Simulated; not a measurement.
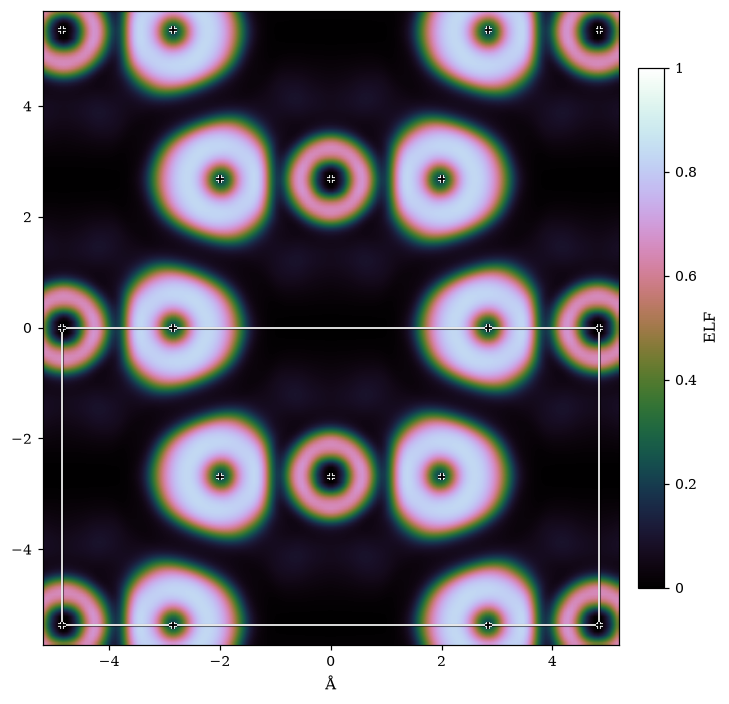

The ELF on a plane through atoms (crosses mark nuclei in the plane).

Computed with DFT PBE, scalar-relativistic, plane waves, PAW.

Candidates:
A. EuAl2Ga2, a = 4.30 Å, b = 4.30 Å, c = 11.00 Å, α = 90.00°, β = 90.00°, γ = 90.00°. Space group I4/mmm; a generated structure, not necessarily the stable one; no Hubbard U on the f states and no spin–orbit coupling; spin-polarised.
B. SrFe2As2, a = 5.60 Å, b = 5.60 Å, c = 6.46 Å, α = 90.00°, β = 64.27°, γ = 90.00°. Space group I4/mmm; computed without spin polarisation.
C. TiO2, a = 3.80 Å, b = 3.80 Å, c = 9.70 Å, α = 90.00°, β = 90.00°, γ = 90.00°. Space group I4₁/amd; computed without spin polarisation.

Question: Which candidate gave the map?

Answer: Candidate C: TiO2 on the (110) plane of the conventional cell, which holds Ti and O. Ti–O (2.00 Å): the ELF peaks at about 0.85 in the valence shell of O, 0.6 Å from its nucleus, and is about 0.20 at the midpoint; no localised pair shows between them.

Cost: 3 timed runs behind this (PBE cell relaxation; inputs of 5 to 10 atoms) took 50 s to 4.1 min of wall time each, on 2 to 8 threads of various Arm Neoverse and Intel Xeon processors. The hosts were shared, and the program was a development build.
